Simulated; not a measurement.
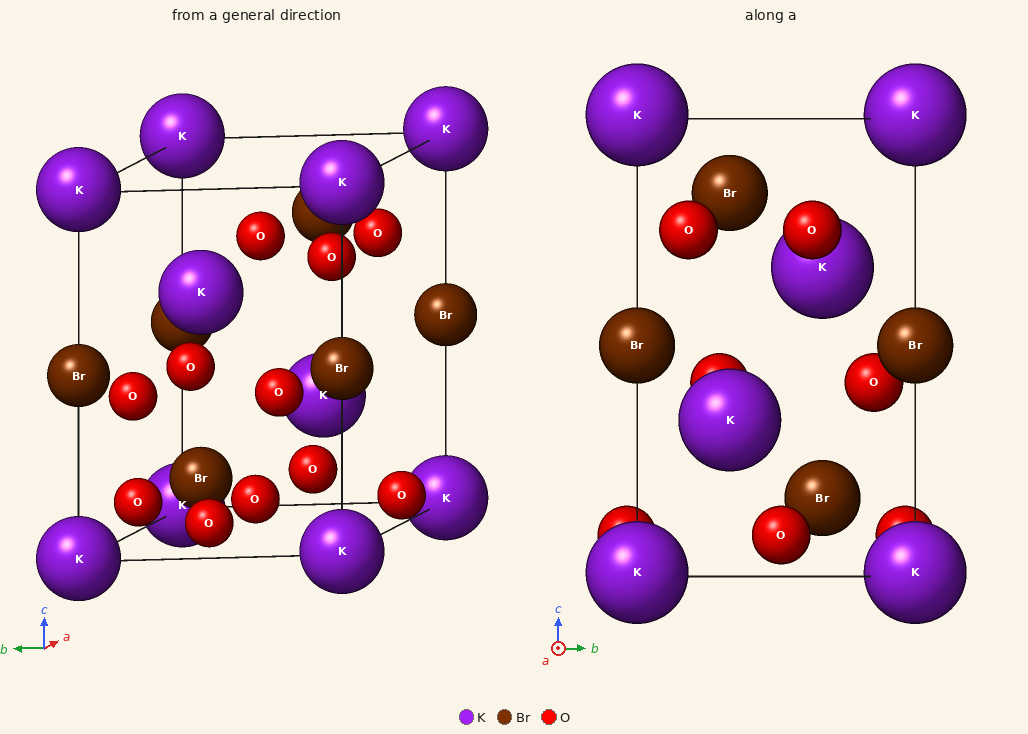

Spheres-only representation of a periodic structure, projected from a general direction and along the a axis. The parallelepiped is the conventional unit cell.

Lattice: a = 5.980 Å, b = 5.980 Å, c = 8.521 Å, α = 90.00°, β = 90.00°, γ = 120.00°.

Q: Count the atoms and give the formula.

A: KBrO₃. The cell holds 3 K, 3 Br, 9 O, counting shared atoms by their share.

Q: State the lattice type.

A: Rhombohedral (trigonal R) lattice; the crystal system is trigonal.

Q: Identify the space group.

A: R3m (No. 160), with K on 3a, Br on 3a and O on 9b.

Provenance: a structure based on an entry of the Crystallography Open Database. It was relaxed at fixed volume with DFT PBE, scalar-relativistic, plane waves, PAW.

The PBE fixed-volume relaxation behind this (5 atoms in its input) took 36 s of wall time on one thread of Intel Xeon Platinum 8259CL (Skylake/Cascade Lake). The host was shared with other jobs. The program was a development build.
